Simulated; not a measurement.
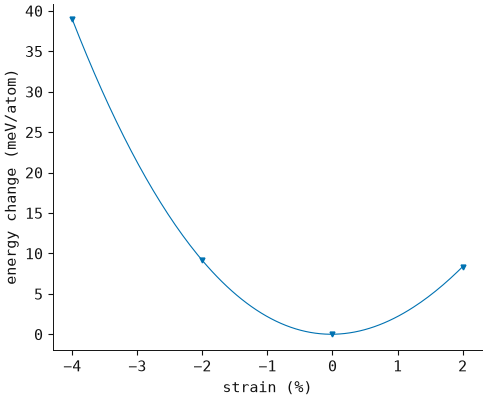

The figure shows the energy change against strain for TiAl₂, space group Cmmm (No. 65).

Cell as given: a = 3.901 Å, b = 12.053 Å, c = 3.972 Å, α = 90.00°, β = 90.00°, γ = 90.00°; 12 atoms.

Calculation: energy, stress and cell of a relaxed crystal along a series of strains, atoms and what the cell freedom names relaxed within the symmetry; plane waves with PAW datasets, Γ-centred k mesh; energies extrapolated to zero smearing. Level: PBEsol, no spin polarisation.

| setting | value |
| --- | --- |
| wave cutoff | 420 eV |
| k mesh | 10×4×10 |
| occupations | Gaussian |
| smearing width | 0.1 eV |
| strain kind | biaxial in the ab plane |
| cell freedom | length and tilt of c free |

Tabulate the plotted points.

| strain (%) | energy change (meV/atom) |
| --- | --- |
| −4 | 38.95 |
| −2 | 9.12 |
| 0 | 0.00 |
| 2 | 8.35 |

Time and hardware: 4 timed runs behind this (inputs of 12 atoms) took 1.8 to 6.2 min of wall time each, on one thread of AMD EPYC (Zen 3) or Arm Neoverse V1. The hosts were shared with other jobs. The program was a development build.
